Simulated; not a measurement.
# Single-point calculation of In$_{11}$Ga$_{4}$GeN$_{16}$ (part 1 of 2)

System: In$_{11}$Ga$_{4}$GeN$_{16}$ (defect cell, 32 atoms in the cell).
Method: DFT PBE, scalar-relativistic, plane waves, PAW, spin-polarised.

The structure derives from a Materials Project entry.

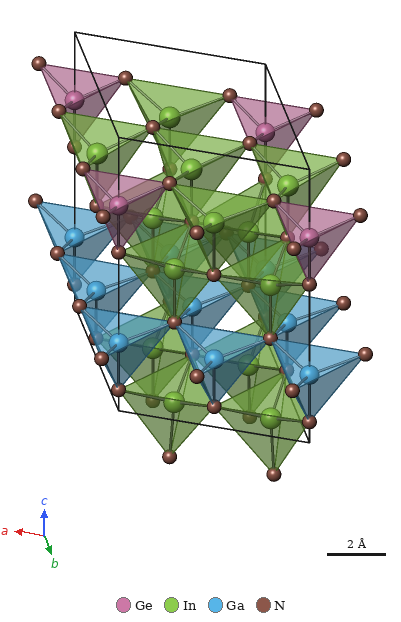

The structure (polyhedral view of the cell of the calculation, seen at an oblique angle; polyhedra are completed across the faces of the cell). An atom can appear more than once, as a periodic image.

**Results in brief**

```csv
quantity,value
outcome,converged
electrons treated,289
free energy,−87146.7760 eV
Fermi energy,10.435 eV
gap on the k-point mesh,none (metallic)
net moment of the cell,0.00 μB
integrated absolute moment,0.00 μB
largest force (length of the vector),0.032 eV/Å
hardware,"4 threads of Arm Neoverse N1, 98 GiB of memory available, shared host"
wall time,4.6 min (CPU time 18 min)
peak memory,2.2 GiB
```

**Notes**

Notes on the run: starting moments were lost or changed. The k-point mesh may be coarse for a cell of this size, so the results may not be converged.

**Input file**
```yaml
crystal:
  lattice:
    - [6.98576, 0.0, 0.0]
    - [-3.49288, 6.049846, 0.0]
    - [0.0, 0.0, 11.354861]
  atoms:
    - { symbol: Ge, position: [0.000535418, -2.11783e-05, 0.7505832041], spin: 0.2 }
    - { symbol: In, position: [-0.0033795582, 0.4980251381, 0.7479917234] }
    - { symbol: In, position: [0.5025118549, 0.0039178646, 0.7479962887] }
    - { symbol: In, position: [0.5025029457, 0.4980157352, 0.7479918542] }
    - { symbol: In, position: [0.1650511127, 0.3290142355, 0.0065711869] }
    - { symbol: In, position: [0.1650468983, 0.8354761081, 0.0065824551] }
    - { symbol: In, position: [0.6672130643, 0.3333256991, 0.0113131317] }
    - { symbol: In, position: [0.6715020283, 0.835464691, 0.0065843766] }
    - { symbol: In, position: [0.165905695, 0.3307002948, 0.4938470498] }
    - { symbol: In, position: [0.1659063046, 0.8346508348, 0.4938342283] }
    - { symbol: In, position: [0.6672305888, 0.3333315556, 0.4868332622] }
    - { symbol: In, position: [0.6698341548, 0.8346363074, 0.4938403769] }
    - { symbol: Ga, position: [0.0005437914, -7.1112e-06, 0.2485866091] }
    - { symbol: Ga, position: [0.0019829871, 0.5006983576, 0.2468137011] }
    - { symbol: Ga, position: [0.4998247322, -0.0014431161, 0.246815079] }
    - { symbol: Ga, position: [0.4998186251, 0.5007053346, 0.2468132218] }
    - { symbol: "N", position: [0.0005347764, -8.2485e-06, 0.0765286232] }
    - { symbol: "N", position: [0.0040690673, 0.5017504012, 0.0727219929] }
    - { symbol: "N", position: [0.4987725805, -0.0035387435, 0.072720977] }
    - { symbol: "N", position: [0.4987698959, 0.5017416837, 0.0727198375] }
    - { symbol: "N", position: [0.0005382931, -1.87892e-05, 0.5798216729], spin: 0.2 }
    - { symbol: "N", position: [-0.0007181249, 0.4993648899, 0.5573905959] }
    - { symbol: "N", position: [0.5011885653, 0.0012773394, 0.5573958368] }
    - { symbol: "N", position: [0.501194643, 0.4993489219, 0.5573911078] }
    - { symbol: "N", position: [0.1664987419, 0.3319128241, 0.2988164853] }
    - { symbol: "N", position: [0.1665040253, 0.8340323559, 0.2988021563] }
    - { symbol: "N", position: [0.6672121647, 0.3333189215, 0.2928842926] }
    - { symbol: "N", position: [0.6686081798, 0.8340212802, 0.2988080871] }
    - { symbol: "N", position: [0.1517212865, 0.3023498236, 0.8087595533], spin: 0.2 }
    - { symbol: "N", position: [0.1517301953, 0.8488014652, 0.8087677789], spin: 0.2 }
    - { symbol: "N", position: [0.6672165427, 0.3333229056, 0.8188255709] }
    - { symbol: "N", position: [0.6981723958, 0.8487967014, 0.808768714], spin: 0.2 }
magnetization:
  spin_polarized: true
basis:
  ecutwfc: 420
  fft_grid_basis: typed
kpoints:
  mp_grid: { grid: [3, 3, 1] }
hamiltonian:
  xc: pbe
  pseudopotentials: { kind: paw }
scf:
  occupations: { method: gaussian, width: 0.05 }
output:
  forces: true
  stress: false
  eigenvalues: true
  bader: true
  write_density: true
  volumetric_format: npy
  populations: true
```

Run as:
```bash
dft run input.yaml --threads 4 --pin off --max-ram 10240MiB --backend cpu --events-out ev --progress --plain --runs-dir out
```

**Log**
```
Warning: at least one further symmetry operation maps every atom of the structure, as the run holds it, onto an atom to within 2.02e-5 (fractional), and is not used: no operation is sought that the atoms, as the run holds them, miss by more than 2.00e-5, twice crystal.symmetry.tolerance (1.0e-5). The run uses 1 unitary operations. The run imposes no operation that its atoms and lattice do not hold. Figures that only the operations left out would make equal are not made equal, and some can differ by far more than the structure misses those operations by: interpolated phonon frequencies and what the tetrahedron methods give by atom among them (crystal.symmetry.tolerance lists what is known). If the more symmetric structure is meant (of a frozen-density pass: in the run whose state it reads), write the positions to more decimals or symmetrise them. If the atoms are displaced on purpose, the operation is rightly left out
Engine: dft, aarch64-unknown-linux-gnu
Pseudopotentials: kind: paw
Pseudopotential: Ge, paw, valence charge 14, recommended cutoff 420 eV (normal), Ge.paw
Pseudopotential: In, paw, valence charge 13, recommended cutoff 420 eV (normal), In.paw
Pseudopotential: Ga, paw, valence charge 13, recommended cutoff 420 eV (normal), Ga.paw
Pseudopotential: N, paw, valence charge 5, recommended cutoff 420 eV (normal), N.paw
Functional definition: PBE
  parameter kappa = 0.804
  parameter beta = 0.06672455060314922
  exchange = pbe_x(kappa = kappa, mu = beta*pi^2/3)
  correlation = pbe_c(beta = beta)
Crystal: 32 atoms, lattice volume = 479.888 Å³
Basis set: ecut = 420 eV, 9415 PW (Γ), exchange–correlation on 96×96×160 points (8 copies of the dense FFT grid, shifted against one another)
Bands: 177, of which v1, the nominal top of the filled ones, is band 145 counted from 1 (144 counted from 0)
Symmetry: 1 space group operations
Space group: P1 (ITA 1), of the structure as read, at distance tolerance 7.8e-5 Å
Magnetic group: BNS 1.1 (UNI 1), of the structure as read, at distance tolerance 7.8e-5 Å
k-points: 5 of 9 (time reversal used)
Non-local potential: Ge, projectors of the file, l = 0: 2, l = 1: 2, l = 2: 3, l = 3: 1
Non-local potential: In, projectors of the file, l = 0: 2, l = 1: 2, l = 2: 2, l = 3: 2
Non-local potential: Ga, projectors of the file, l = 0: 2, l = 1: 2, l = 2: 3, l = 3: 1
Non-local potential: N, projectors of the file, l = 0: 2, l = 1: 2, l = 2: 1
PAW form: soft (Blöchl's): semilocal exchange-correlation on the pseudo side does not see the compensation charge
PAW one-centre angular grid: Ge, 590 points (default); XC on 64 Gauss nodes
PAW one-centre angular grid: In, 590 points (default); XC on 64 Gauss nodes
PAW one-centre angular grid: Ga, 590 points (default); XC on 64 Gauss nodes
PAW one-centre angular grid: N, 110 points (default); XC on 64 Gauss nodes
Initial density: superposition of atomic densities (chi_scale 0.1, normalization cell, long waves kept (reshape's long-wave potential 0.14 eV rms))
Starting moments: Σ|m| = 1 μB on 5 of 32 sites
Initial wavefunctions: pseudopotential atomic-orbital guess
Functional: x = pbe(κ = 0.804, μ = 0.2195149727645171), c = pbe(β = 0.06672455060314922)
SCF iter   1: F=—  HF=-87155.565053 eV  |F-HF|=—  |Δ(HF+E_count)|=         —  Δρ=3.98e-2 (↑3.82e-2 ↓3.98e-2)  dr2=3.59e1  dr2_m=1.27e-1  M=0.332 μB ∫|m|=0.393 μB  β_m=0.30  ethr=3.10e-3  ⟨swp⟩=6.0  Hψ=7436  notcnv=0  defer=2
preconditioner: auto → Kerker (q_TF=auto, 2.507 Å⁻¹)  [metal: Δε(μ)=0.049 eV  Ē_g=15.449 eV  σ=0.050 eV  W_gap=0.50  n_scr=134 (ndim 8)  ℏωp=28.8 eV  f_vac=0.000  D(μ)=11.60/eV (n_scr^D=72)]
spin=Collinear: Kerker preconditioning applied to the charge; magnetization (m = ρ↑ − ρ↓) channel mixes plain (no charge-response kernel on spin).
SCF iter   2: F=—  HF=-87149.790487 eV  |F-HF|=—  |Δ(HF+E_count)|=    5.77e0  Δρ=2.44e-2 (↑2.34e-2 ↓2.44e-2)  dr2=1.30e1  dr2_m=6.67e-2  M=0.298 μB ∫|m|=0.344 μB  β_m=0.30  ethr=3.10e-3  ⟨swp⟩=2.0  Hψ=2400  notcnv=0  defer=262
SCF iter   3: F=—  HF=-87147.105221 eV  |F-HF|=—  |Δ(HF+E_count)|=    2.69e0  Δρ=1.25e-2 (↑1.25e-2 ↓1.23e-2)  dr2=2.12e0  dr2_m=3.56e-2  M=0.272 μB ∫|m|=0.306 μB  β_m=0.30  ethr=3.10e-3  ⟨swp⟩=2.6  Hψ=2154  notcnv=0  defer=262
SCF iter   4: F=—  HF=-87146.717110 eV  |F-HF|=—  |Δ(HF+E_count)|=   3.88e-1  Δρ=4.07e-3 (↑4.07e-3 ↓3.55e-3)  dr2=2.44e-1  dr2_m=1.91e-2  M=0.245 μB ∫|m|=0.271 μB  β_m=0.30  ethr=7.34e-4  ⟨swp⟩=3.0  Hψ=3541  notcnv=0  defer=269
SCF iter   5: F=—  HF=-87146.736018 eV  |F-HF|=—  |Δ(HF+E_count)|=   1.89e-2  Δρ=3.28e-3 (↑3.28e-3 ↓3.06e-3)  dr2=1.47e-1  dr2_m=1.07e-2  M=0.221 μB ∫|m|=0.242 μB  β_m=0.30  ethr=8.45e-5  ⟨swp⟩=1.0  Hψ=1501  notcnv=0  defer=269
SCF iter   6: F=—  HF=-87146.769449 eV  |F-HF|=—  |Δ(HF+E_count)|=   3.34e-2  Δρ=1.67e-3 (↑1.23e-3 ↓1.67e-3)  dr2=2.20e-2  dr2_m=6.10e-3  M=0.200 μB ∫|m|=0.217 μB  β_m=0.30  ethr=5.10e-5  ⟨swp⟩=2.2  Hψ=2226  notcnv=0  defer=269
SCF iter   7: F=—  HF=-87146.772046 eV  |F-HF|=—  |Δ(HF+E_count)|=   2.60e-3  Δρ=1.06e-3 (↑1.02e-3 ↓1.06e-3)  dr2=8.78e-3  dr2_m=3.59e-3  M=0.181 μB ∫|m|=0.195 μB  β_m=0.30  ethr=7.61e-6  ⟨swp⟩=2.0  Hψ=2920  notcnv=0  defer=269
Mixer restart at iter 7: flushing history
spin-set hold released at iteration 7 (site moments contracting): the magnetisation degrees of freedom join the quasi-Newton model from the next iteration; the mixer history was flushed
SCF iter   8: F=—  HF=-87146.773590 eV  |F-HF|=—  |Δ(HF+E_count)|=   1.54e-3  Δρ=8.24e-4 (↑7.88e-4 ↓8.24e-4)  dr2=6.64e-3  dr2_m=2.17e-3  M=0.164 μB ∫|m|=0.176 μB  β_m=0.65  ethr=3.04e-6  ⟨swp⟩=1.0  Hψ=1501  notcnv=0  defer=269
SCF iter   9: F=—  HF=-87146.775932 eV  |F-HF|=—  |Δ(HF+E_count)|=   2.34e-3  Δρ=1.96e-4 (↑1.84e-4 ↓1.96e-4)  dr2=1.89e-3  dr2_m=1.05e-4  M=0.090 μB ∫|m|=0.097 μB  β_m=0.82  ethr=2.30e-6  ⟨swp⟩=2.0  Hψ=2707  notcnv=0  defer=269
SCF iter  10: F=—  HF=-87146.776009 eV  |F-HF|=—  |Δ(HF+E_count)|=   7.76e-5  Δρ=1.00e-4 (↑1.00e-4 ↓8.84e-5)  dr2=5.73e-4  dr2_m=1.24e-5  M=0.042 μB ∫|m|=0.045 μB  β_m=0.72  ethr=6.54e-7  ⟨swp⟩=2.0  Hψ=2812  notcnv=0  defer=269
SCF iter  11: F=—  HF=-87146.775883 eV  |F-HF|=—  |Δ(HF+E_count)|=   1.26e-4  Δρ=5.94e-5 (↑5.94e-5 ↓5.88e-5)  dr2=2.11e-4  dr2_m=7.74e-6  M=0.021 μB ∫|m|=0.023 μB  β_m=0.76  ethr=1.98e-7  ⟨swp⟩=2.0  Hψ=2945  notcnv=0  defer=269
SCF iter  12: F=—  HF=-87146.775862 eV  |F-HF|=—  |Δ(HF+E_count)|=   2.05e-5  Δρ=3.15e-5 (↑3.15e-5 ↓3.00e-5)  dr2=5.46e-5  dr2_m=2.32e-6  M=0.004 μB ∫|m|=0.006 μB  β_m=0.88  ethr=7.29e-8  ⟨swp⟩=2.3  Hψ=2740  notcnv=0  defer=269
SCF iter  13: F=—  HF=-87146.775976 eV  |F-HF|=—  |Δ(HF+E_count)|=   1.13e-4  Δρ=1.72e-5 (↑1.72e-5 ↓1.53e-5)  dr2=1.86e-5  dr2_m=3.86e-8  M=-0.002 μB ∫|m|=0.002 μB  β_m=0.81  ethr=1.89e-8  ⟨swp⟩=2.0  Hψ=3216  notcnv=0  defer=269
SCF iter  14: F=—  HF=-87146.775974 eV  |F-HF|=—  |Δ(HF+E_count)|=   1.92e-6  Δρ=8.39e-6 (↑8.18e-6 ↓8.39e-6)  dr2=6.65e-6  dr2_m=5.70e-8  M=-0.003 μB ∫|m|=0.003 μB  β_m=0.91  ethr=6.45e-9  ⟨swp⟩=2.0  Hψ=2949  notcnv=0  defer=269
SCF iter  15: F=—  HF=-87146.775973 eV  |F-HF|=—  |Δ(HF+E_count)|=   8.18e-7  Δρ=5.94e-6 (↑5.47e-6 ↓5.94e-6)  dr2=1.47e-6  dr2_m=3.16e-8  M=-0.002 μB ∫|m|=0.002 μB  β_m=0.87  ethr=2.30e-9  ⟨swp⟩=2.0  Hψ=2949  notcnv=0  defer=269
SCF iter  16: F=—  HF=-87146.775973 eV  |F-HF|=—  |Δ(HF+E_count)|=   2.14e-7  Δρ=3.46e-6 (↑3.46e-6 ↓2.37e-6)  dr2=2.78e-7  dr2_m=9.37e-9  M=-0.001 μB ∫|m|=0.001 μB  β_m=0.88  ethr=5.09e-10  ⟨swp⟩=2.0  Hψ=2949  notcnv=0  defer=269
SCF iter  17: F=—  HF=-87146.775973 eV  |F-HF|=—  |Δ(HF+E_count)|=   2.13e-8  Δρ=1.40e-6 (↑1.03e-6 ↓1.40e-6)  dr2=5.00e-8  dr2_m=2.37e-9  M=-0.001 μB ∫|m|=0.001 μB  β_m=0.94  ethr=3.46e-11  ⟨swp⟩=12.0  Hψ=8310  notcnv=0
SCF iter  18: F=—  HF=-87146.775973 eV  |F-HF|=—  |Δ(HF+E_count)|=   9.81e-9  Δρ=7.10e-7 (↑7.10e-7 ↓6.95e-7)  dr2=1.83e-8  dr2_m=6.33e-10  M=-0.000 μB ∫|m|=0.000 μB  β_m=0.97  ethr=1.73e-11  ⟨swp⟩=3.0  Hψ=4506  notcnv=0
SCF iter  19: F=-87146.775973 eV  HF=-87146.775973 eV  |F-HF|=1.03e-8  |Δ(HF+E_count)|=   3.27e-9  Δρ=6.22e-7 (↑6.22e-7 ↓5.72e-7)  dr2=1.15e-8  dr2_m=2.03e-10  M=-0.000 μB ∫|m|=0.000 μB  ethr=6.34e-12  ⟨swp⟩=3.0  Hψ=4536  notcnv=0
SCF 1 converged in 19 iterations: F = -87146.775973 eV  dr2 = 1.15e-8
  greatest PAW one-centre occupation: 0.999 electrons in one spin orbital (limit 2), on the Ge atom at site 0 (counted from 0), in its partial waves of l = 2
```

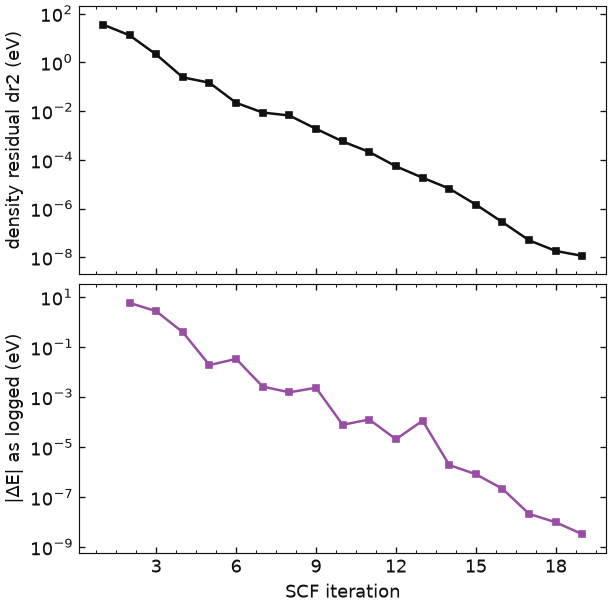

Convergence of the self-consistent field: density residual dr2 and size of the energy change against the SCF iteration. The residual falls at every step.

```
WARN: the starting moments were not kept: the SCF closed with an absolute magnetisation of 1.7e-4 μB, where they sum to 1 μB in size (5 sites). That is at most 0.1 of that sum. Measured as dr2_m measures the in/out step, that magnetisation stands 1.0e-9 eV from none, at or under the dr2_threshold of 1.0e-7 eV: it is no larger than a step whose dr2_m would equal this threshold. The system may hold no moment; this SCF shows only that its start led to no more than that. To try another start: raise the starting moments (crystal.atoms[].spin, magnetization.per_species, magnetization.initial_magnetization, or on a non-collinear deck that types none of these the spinor_matrix: blocks that start its atoms; where the total moment is fixed, keep their sum and leave initial_magnetization as it is; typed ones take the place of any that the run laid by itself, positive ones on a crystal's lanthanoids without a Hubbard term where scf.initial_density.shell_occupations: [] is typed) or, if the notice of its spin-set hold's release reads "site moments contracting" or "site moments show no strong build", lengthen the hold (scf.mixing.spin_hold: { on: { confirm: 4 } }). Each may lead to a state that holds a moment. A second SCF, from the converged charge density, with the starting moments and any scf.initial_density.shell_occupations laid on it anew, would have followed, and was not run: the deck does not ask for one (magnetization.retry_lost_moments is false, the default). To let it run, set magnetization.retry_lost_moments: true and run the deck again, where that key's refused combinations let it; where memory then withholds it, that run's warning says so.
SCF converged after 19 iterations
Magnetization: -0.0002 μB (144.4999 up, 144.5001 down)
Absolute magnetization: 0.0002 μB (∫|ρ↑−ρ↓|, with the PAW one-centre terms)
Spin contamination: 0.0000 ħ² per cell (⟨S²⟩ above its minimum at these occupations)
Per-site moments (μB) at R_I (Å): [(-1.6760273888940225e-6, 0.799826548542687), (-7.15809290862675e-7, 0.8864753079065126), (-7.157457479417068e-7, 0.8864699831674954), (-7.158892893241795e-7, 0.8864809282296442), (-3.40592856301241e-7, 0.8840630483370107), (-3.4041052995606973e-7, 0.8840556933168788), (-1.5896010857791537e-7, 0.8884907106846348), (-3.4050621716472076e-7, 0.8840639081167792), (-3.7789232849974915e-7, 0.8880958697843949), (-3.781999922704078e-7, 0.8881097015206626), (-3.531782458281871e-7, 0.8921246903644248), (-3.780217933893836e-7, 0.8881045328861309), (-2.917639293480983e-7, 0.8058989873292509), (-4.3691701407219097e-7, 0.815441316962695), (-4.368097447290247e-7, 0.8154526811446836), (-4.3691938428775436e-7, 0.8154491512781346), (-3.8942098675076356e-6, 0.8058989873292509), (-4.801142050445976e-6, 0.815441316962695), (-4.801003172717935e-6, 0.8154526811446836), (-4.800749573760814e-6, 0.8154491512781346), (-6.321470980306343e-6, 0.799826548542687), (-4.940085459763475e-6, 0.8880958697843949), (-4.940016742963295e-6, 0.8881097015206626), (-4.941159702431002e-6, 0.888097772875031), (-5.8313134671604545e-6, 0.8610907466655648), (-5.832856154814578e-6, 0.8610743705216969), (-6.451039268513037e-6, 0.8628368775489953), (-5.832004911059678e-6, 0.8611175959509643), (-9.384048065944054e-6, 0.8022783385882317), (-9.384014066196472e-6, 0.8022940493504542), (-6.5333916671847865e-6, 0.8864699831674954), (-9.384411932534042e-6, 0.8022741503645702)]
Free energy (F): -87146.775973 eV
Harris-Foulkes:  -87146.775973 eV  (|F-HF|=1.03e-8)
Internal energy: -87146.757578 eV  (E = F + TS)
E sigma→0 (E₀):  -87146.766775 eV
Entropy (-TS):   -0.018395 eV (-0.575 meV/atom)
Fermi energy:    10.435217 eV
--- Per-component energies (eV) ---
  E_band       = -343.609108
  E_kinetic    = 5306.232810
  E_local      = -25070.245243  (includes V_loc(G=0)·N_el)
  E_nonlocal   = 6928.075231
  E_hartree    = 10378.369219
  E_xc         = -3658.276330
  E_vxc        = -2583.598039  (∫ρ·V_xc dr)
  E_paw        = -57764.842856  (= ΣΔE_a)
  E_vpaw       = -5680.812794  (= ΣTr[D̂ρ^β])
  E_aug_tail   = 0.001635  (compensation charges beyond the density's cutoff)
  E_ewald      = -23266.072043
  E_smearing   = -0.018395  (= −TS)
  E_closure    = -0.000000  (closes the sum)
  Σ components = -87146.775973   (vs F -87146.775973, Δ=0.00e0)
```
